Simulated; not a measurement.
A periodic structure is given below.

```
Mn Al
1.0
     2.85595    0.00000    0.00000
     0.00000    2.85595    0.00000
     0.00000    0.00000    2.85595
Mn Al
1 1
Cartesian
  1.4280 1.4280 1.4280
  0.0000 0.0000 0.0000
```

Q: What would you see if this were drawn?

A: Chemical formula MnAl. The symmetry is that of Pm-3m (No. 221), on a primitive cubic lattice. The prototype is caesium chloride (CsCl, B2) type. The cell has 2 atoms, namely 1 Mn, 1 Al. About every Mn there are eight Al in a cubic arrangement at 2.47 Å. Each Al is bonded to eight Mn in a cubic arrangement at 2.47 Å. Some metal-metal contacts may not be counted. The bonds build a three-dimensional framework.

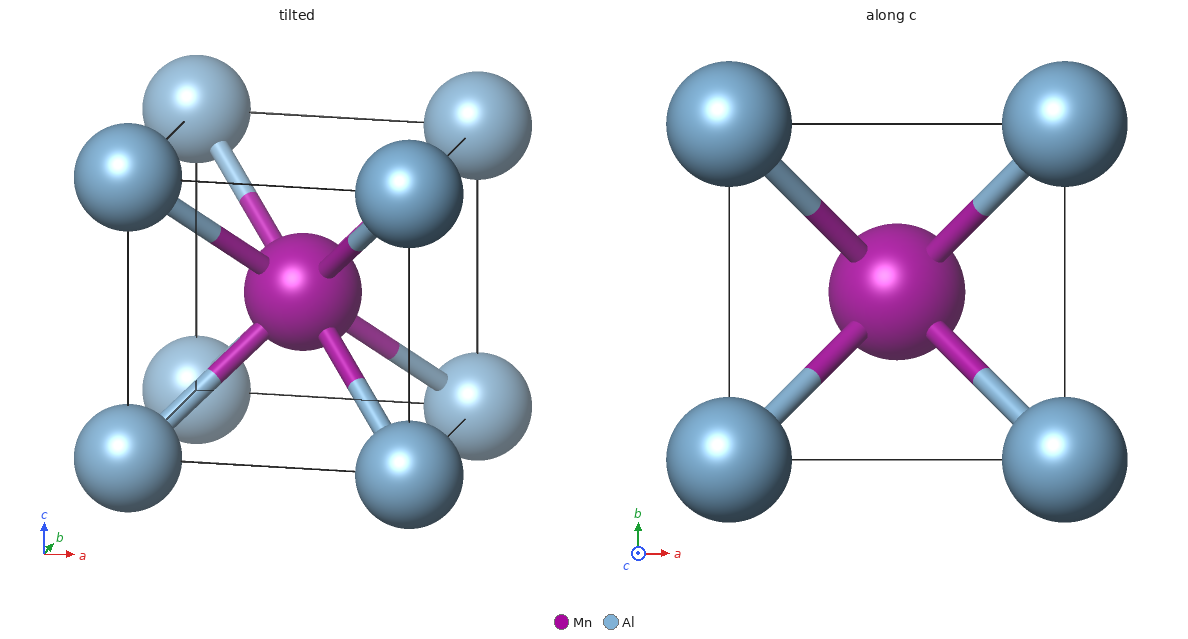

View slightly off an axis and along the c axis, drawn as a ball-and-stick model. The frame is the conventional unit cell; atoms at its boundary are shown with their periodic copies. Colours: manganese pink, aluminium light blue.

Its origin is a structure listed in the Materials Project. Later steps of the study changed the cell or its atoms. A calculation with the program used it as input.

At this level of theory the cell isn't at rest (compressed, at 11 GPa), so its distances can differ from those at equilibrium, the more so the softer the solid.

Timing: the PBEsol single point behind this (2 atoms in its input) took 5.6 s of wall time on one thread (processor not recorded). The program was a development build.
